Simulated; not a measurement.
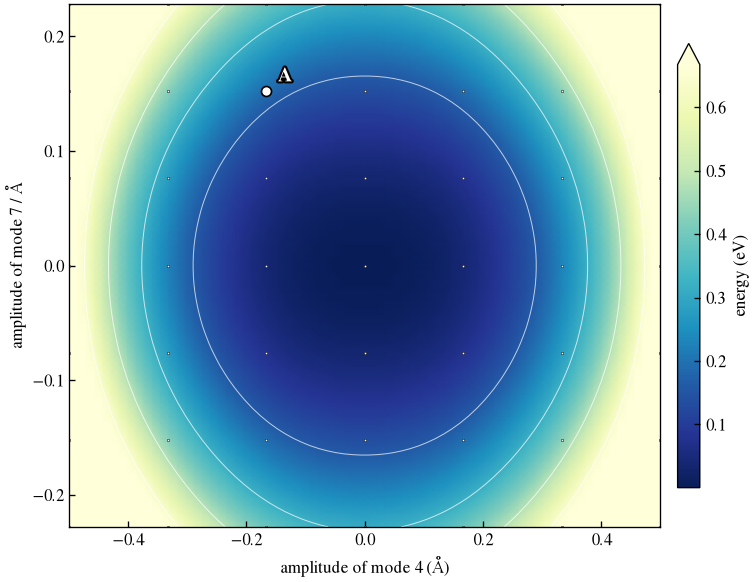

TePt (P6_3/mmc, No. 194; 4 atoms in the cell). 
- The energy is mapped over two normal modes frozen in (zone-centre modes of the 4-atom cell of this scan).
- First axis: amplitude of mode 4 (41 cm⁻¹), largest displacement. Second axis: amplitude of mode 7 (111 cm⁻¹), largest displacement.
- Nothing is relaxed (the cell and all other modes fixed).
- The scan uses a 7 × 7 grid; 16 points were computed and 33 follow by symmetry.
- Points are written as (first, second).
- Energies: eV per cell, counted from the lowest grid point.
- Theory: DFT PBEsol, scalar-relativistic, plane waves, PAW. Settings: cutoff 420 eV, k-mesh 12×12×8 in the order of the run's cell vectors, gaussian smearing 0.15 eV, no spin polarisation.

The picture shows a smooth colour map with a few white contour lines, dots at the grid points, one colour for all values above the top of the scale, the point A. Between grid points the surface is interpolated.

> Which way does the force act at A, and how strong is it?

A, at (−0.166 Å, 0.152 Å), is not a stationary point. The computed force is 0.75 eV for each Å towards larger values of the first coordinate and 2 eV for each Å towards smaller values of the second coordinate.

PAW datasets: the set soft_1.

Cost: the run behind this (4 atoms in its input) needed 26 min of wall time on 2 threads of Arm Neoverse N1. The command was `dft run input.yaml --threads 2 --pin off --max-ram 4096MiB --backend cpu --events-out ev --progress --plain --runs-dir out`. The host was shared, and the program was a development build.
